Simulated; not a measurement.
Phonon calculation of HfO2 (part 1 of 2)

System: HfO2 (P2₁/c, 12 atoms in the cell).
Method: DFT PBE, scalar-relativistic, plane waves, PAW, no spin polarisation.

The structure derives from an entry of the Crystallography Open Database. It belongs to a series of runs on one base structure; here: zone-centre phonons and field response. Figures and captions count atoms from 1; the log counts them from 0 in places.

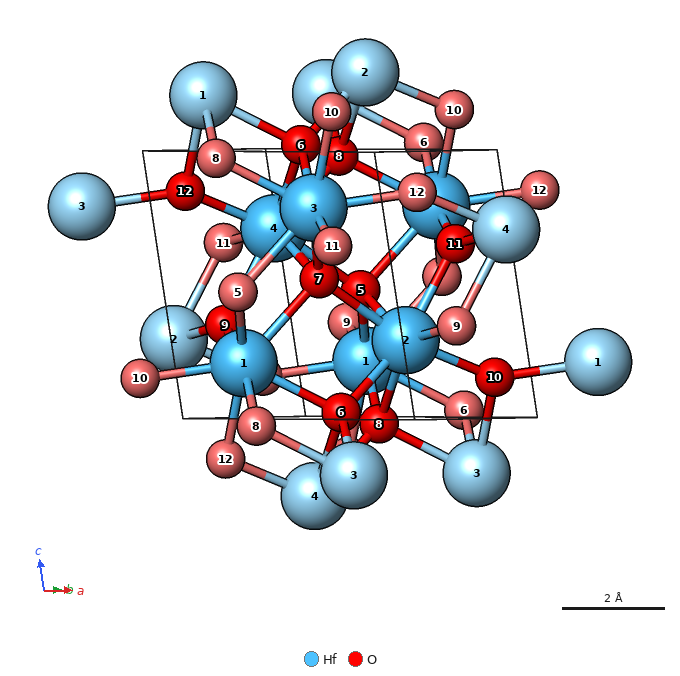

**Figure 1.** The input geometry (ball-and-stick view of the cell of the calculation, seen at an oblique angle; neighbours outside the cell are drawn fainter; atoms are numbered from 1 in the order of the input). An atom can appear more than once, as a periodic image.

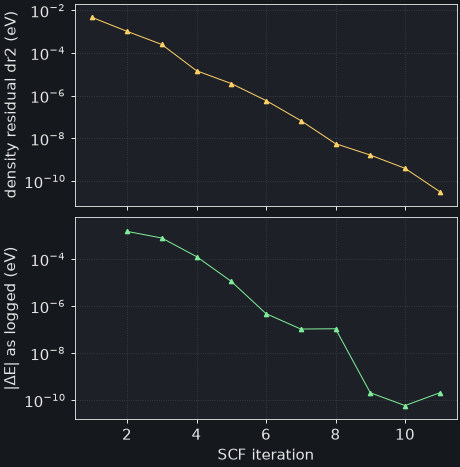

**Figure 2.** Convergence of the self-consistent field: density residual dr2 and size of the energy change against the SCF iteration. The residual falls at every step.

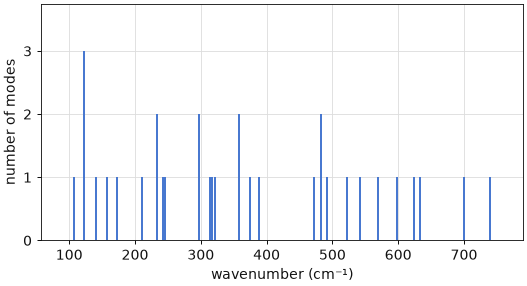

**Figure 3.** Optical phonons at the zone centre (no LO–TO term); neighbouring modes closer than 3 cm⁻¹ are counted in one stick. 33 modes from 107 to 740 cm⁻¹, none imaginary.

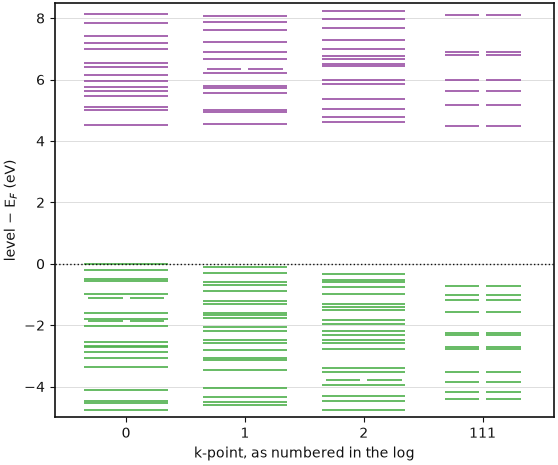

**Figure 4.** Kohn–Sham levels near the Fermi level (dotted) at the few k-points that the log prints; levels within 0.02 eV of each other stand side by side. Among these points the highest filled and lowest empty levels are 4.48 eV apart; the gap on the full mesh, 4.04 eV, has an edge at a point that isn't printed.

The input that produced these results follows, with the program's output.

## Input file
```yaml
crystal:
  lattice:
    - [5.1612523781, 0.0, -0.0158203136]
    - [0.0, 5.2117165615, 0.0]
    - [-0.8820380115, 0.0, 5.2792319903]
  atoms:
    - { symbol: Hf, position: [0.2757357002, 0.0428879603, 0.2083677548] }
    - { symbol: Hf, position: [0.7242642998, 0.5428879603, 0.2916322452] }
    - { symbol: Hf, position: [0.7242642998, 0.9571120397, 0.7916322452] }
    - { symbol: Hf, position: [0.2757357002, 0.4571120397, 0.7083677548] }
    - { symbol: O, position: [0.4491716144, 0.7571962586, 0.4766240511] }
    - { symbol: O, position: [0.5508283856, 0.2571962586, 0.0233759489] }
    - { symbol: O, position: [0.5508283856, 0.2428037414, 0.5233759489] }
    - { symbol: O, position: [0.4491716144, 0.7428037414, 0.9766240511] }
    - { symbol: O, position: [0.0671099919, 0.3285719981, 0.3485042444] }
    - { symbol: O, position: [0.9328900081, 0.8285719981, 0.1514957556] }
    - { symbol: O, position: [0.9328900081, 0.6714280019, 0.6514957556] }
    - { symbol: O, position: [0.0671099919, 0.1714280019, 0.8485042444] }
basis:
  ecutwfc: 420
kpoints:
  mp_grid: { grid: [6, 6, 6] }
hamiltonian:
  xc: pbe
scf:
  occupations: { method: fixed }
output:
  eigenvalues: true
phonons:
  method: dfpt
  dielectric: true
  rigid_motions: translations
```

Command:
```bash
dft run input.yaml --threads 4 --pin off --max-ram 12288MiB --backend cpu --events-out ev --progress --plain --runs-dir out
```

## What the program printed
```
Engine: dft, x86_64-unknown-linux-gnu
Pseudopotentials: kind: paw
Pseudopotential: Hf, paw, valence charge 26, recommended cutoff 420 eV (normal), Hf.paw
Pseudopotential: O, paw, valence charge 6, recommended cutoff 420 eV (normal), O.paw
Functional definition: PBE
  parameter kappa = 0.804
  parameter beta = 0.06672455060314922
  exchange = pbe_x(kappa = kappa, mu = beta*pi^2/3)
  correlation = pbe_c(beta = beta)
Crystal: 12 atoms, lattice volume = 141.933 Å³
Basis set: ecut = 420 eV, 2773 PW (Γ), exchange–correlation on 72×72×72 points (8 copies of the dense FFT grid, shifted against one another)
Bands: 92, of which v1, the nominal top of the filled ones, is band 76 counted from 1 (75 counted from 0)
Symmetry: 4 space group operations
k-points: 112 of 216 (irreducible under 1 space group operation, time reversal used)
Non-local potential: Hf, projectors of the file, l = 0: 3, l = 1: 2, l = 2: 2, l = 3: 3
Non-local potential: O, projectors of the file, l = 0: 2, l = 1: 2, l = 2: 1
PAW form: soft (Blöchl's): semilocal exchange-correlation on the pseudo side does not see the compensation charge
PAW one-centre angular grid: Hf, 590 points (default); XC on 64 Gauss nodes
PAW one-centre angular grid: O, 110 points (default); XC on 64 Gauss nodes
Initial density: superposition of atomic densities (neutral atoms: chi_scale 0, normalization atom), corrected by the library's trained network
Initial wavefunctions: pseudopotential atomic-orbital guess
Functional: x = pbe(κ = 0.804, μ = 0.2195149727645171), c = pbe(β = 0.06672455060314922)
SCF iter   1: F=—  HF=-67446.717756 eV  |F-HF|=—  |Δ(HF+E_count)|=         —  Δρ=2.83e-3  dr2=4.58e-3  ethr=1.77e-3  ⟨swp⟩=3.9  Hψ=28288  notcnv=0  defer=1338
preconditioner: auto → Resta (q_TF=auto, 2.760 Å⁻¹)  ε∞=5.3  [insulator: Δε(μ)=4.049 eV  Ē_g=18.104 eV  n_scr=52 (ndim 8)  ℏωp=37.4 eV  f_vac=0.081  ε∞_Penn≈5.3]
SCF iter   2: F=—  HF=-67446.719258 eV  |F-HF|=—  |Δ(HF+E_count)|=   1.50e-3  Δρ=1.46e-3  dr2=1.03e-3  ethr=3.01e-6  ⟨swp⟩=2.0  Hψ=20014  notcnv=0  defer=1568
SCF iter   3: F=—  HF=-67446.720043 eV  |F-HF|=—  |Δ(HF+E_count)|=   7.85e-4  Δρ=5.36e-4  dr2=2.50e-4  ethr=6.75e-7  ⟨swp⟩=2.0  Hψ=15945  notcnv=0  defer=1568
SCF iter   4: F=—  HF=-67446.720170 eV  |F-HF|=—  |Δ(HF+E_count)|=   1.27e-4  Δρ=1.06e-4  dr2=1.47e-5  ethr=1.64e-7  ⟨swp⟩=2.0  Hψ=15904  notcnv=0  defer=1154
SCF iter   5: F=—  HF=-67446.720181 eV  |F-HF|=—  |Δ(HF+E_count)|=   1.12e-5  Δρ=4.95e-5  dr2=3.68e-6  ethr=9.68e-9  ⟨swp⟩=2.0  Hψ=16001  notcnv=0  defer=1131
SCF iter   6: F=—  HF=-67446.720181 eV  |F-HF|=—  |Δ(HF+E_count)|=   4.75e-7  Δρ=2.24e-5  dr2=5.91e-7  ethr=2.42e-9  ⟨swp⟩=2.0  Hψ=15893  notcnv=0  defer=1131
SCF iter   7: F=—  HF=-67446.720181 eV  |F-HF|=—  |Δ(HF+E_count)|=   1.05e-7  Δρ=6.43e-6  dr2=6.78e-8  ethr=3.89e-10  ⟨swp⟩=2.0  Hψ=15964  notcnv=0  defer=1131
SCF iter   8: F=—  HF=-67446.720181 eV  |F-HF|=—  |Δ(HF+E_count)|=   1.08e-7  Δρ=1.90e-6  dr2=5.63e-9  ethr=4.46e-11  ⟨swp⟩=2.0  Hψ=17685  notcnv=0  defer=1131
SCF iter   9: F=—  HF=-67446.720181 eV  |F-HF|=—  |Δ(HF+E_count)|=  2.04e-10  Δρ=1.04e-6  dr2=1.65e-9  ethr=3.70e-12  ⟨swp⟩=2.0  Hψ=17678  notcnv=0  defer=1131
SCF iter  10: F=—  HF=-67446.720181 eV  |F-HF|=—  |Δ(HF+E_count)|=  5.82e-11  Δρ=4.97e-7  dr2=3.94e-10  ethr=1.08e-12  ⟨swp⟩=2.0  Hψ=14999  notcnv=0  defer=1131
SCF iter  11: F=-67446.720181 eV  HF=-67446.720181 eV  |F-HF|=2.91e-11  |Δ(HF+E_count)|=  2.04e-10  Δρ=1.33e-7  dr2=3.18e-11  ethr=1.00e-12  ⟨swp⟩=12.7  Hψ=63250  notcnv=0
SCF 1 converged in 11 iterations: F = -67446.720181 eV  dr2 = 3.18e-11
  greatest PAW one-centre occupation: 0.999 electrons in one spin orbital (limit 2), on the Hf atom at site 3 (counted from 0), in its partial waves of l = 0
NSCF: frozen V_eff on 2 k-points
DFPT response loops at Γ: preconditioner auto → Resta (q_TF=auto, 2.760 Å⁻¹)  ε∞=3.9 (no band partly filled); β = 1.00, the filter's whole step (`scf.mixing.beta` (0.50) is not read by the response loops at its default; to damp them type it under 1.00, their step now; it binds the ground state too); Broyden in place of MSR1
SCF converged after 11 iterations
Free energy (F): -67446.720181 eV
Harris-Foulkes:  -67446.720181 eV  (|F-HF|=2.91e-11)
Internal energy: -67446.720181 eV  (E = F + TS)
E sigma→0 (E₀):  -67446.720181 eV
Fermi energy:    13.692194 eV
--- Per-component energies (eV) ---
  E_band       = -66.160009
  E_kinetic    = 3083.561854
  E_local      = -24892.595762  (includes V_loc(G=0)·N_el)
  E_nonlocal   = -4588.408949
  E_hartree    = 11366.525144
  E_xc         = -1789.853525
  E_vxc        = -1817.419371  (∫ρ·V_xc dr)
  E_paw        = -28972.823162  (= ΣΔE_a)
  E_vpaw       = 5415.632344  (= ΣTr[D̂ρ^β])
  E_aug_tail   = 0.019860  (compensation charges beyond the density's cutoff)
  E_ewald      = -21653.145641
  E_smearing   = -0.000000  (= −TS)
  E_closure    = 0.000000  (closes the sum)
  Σ components = -67446.720181   (vs F -67446.720181, Δ=0.00e0)
--- Band table (eV; the first three rows and the last of 112) ---
  k-point 0: bands = ["-46.7732", "-46.7555", "-46.7531", "-46.7524", "-15.8133", "-15.7879", "-15.7611", "-15.5964", "-15.5292", "-15.4967", "-15.4729", "-15.4386", "-15.4108", "-15.4108", "-15.3599", "-15.3091", "-4.2928", "-2.9998", "-2.8848", "-2.8318", "-2.4092", "-2.3980", "-2.2973", "-2.2071", "3.3350", "3.3438", "3.3467", "3.3471", "3.3539", "3.3547", "3.3604", "3.3637", "3.3649", "3.3660", "3.3684", "3.3702", "3.3723", "3.3726", "3.3742", "3.3785", "3.3845", "3.3849", "3.3864", "3.3889", "3.3928", "3.3981", "3.4018", "3.4098", "3.4178", "3.4298", "3.4418", "3.4764", "8.3151", "8.4202", "8.9303", "9.1436", "9.2385", "9.5700", "10.3302", "10.6386", "10.8091", "10.9808", "11.0032", "11.1315", "11.6646", "11.8249", "11.8437", "11.9003", "12.0780", "12.5704", "12.5765", "12.6922", "13.1374", "13.1935", "13.4839", "13.6922", "18.2216", "18.6837", "18.7917", "19.1421", "19.3188", "19.4445", "19.6352", "19.8465", "20.0868", "20.2399", "20.6967", "20.8941", "21.1202", "21.5245", "21.8353", "22.3202"]
  k-point 1: bands = ["-46.7720", "-46.7565", "-46.7531", "-46.7527", "-15.7970", "-15.7624", "-15.7503", "-15.6134", "-15.5466", "-15.4881", "-15.4692", "-15.4548", "-15.4115", "-15.4028", "-15.3638", "-15.3335", "-4.1915", "-2.9728", "-2.9226", "-2.8267", "-2.4892", "-2.3819", "-2.3352", "-2.2212", "3.3345", "3.3432", "3.3450", "3.3479", "3.3522", "3.3547", "3.3626", "3.3636", "3.3653", "3.3662", "3.3683", "3.3690", "3.3703", "3.3739", "3.3748", "3.3813", "3.3830", "3.3844", "3.3872", "3.3909", "3.3920", "3.3946", "3.4065", "3.4092", "3.4179", "3.4289", "3.4397", "3.4703", "8.3986", "8.5574", "9.1081", "9.1869", "9.3580", "9.6316", "10.2205", "10.5555", "10.6391", "10.8716", "11.1219", "11.2067", "11.5053", "11.6403", "11.9128", "12.0243", "12.0949", "12.3931", "12.4747", "12.8006", "13.0065", "13.1119", "13.3872", "13.5888", "18.2505", "18.6276", "18.6885", "19.2518", "19.4121", "19.4654", "19.9161", "20.0232", "20.0232", "20.3526", "20.5796", "20.9114", "21.3028", "21.5574", "21.7601", "22.3496"]
```

Timing: the PBE phonon run behind this needed 18 min of wall time on 4 threads of Intel Xeon Platinum 8259CL (Skylake/Cascade Lake), with a peak memory of 5.3 GiB. The host was shared with other jobs. The program was a development build.
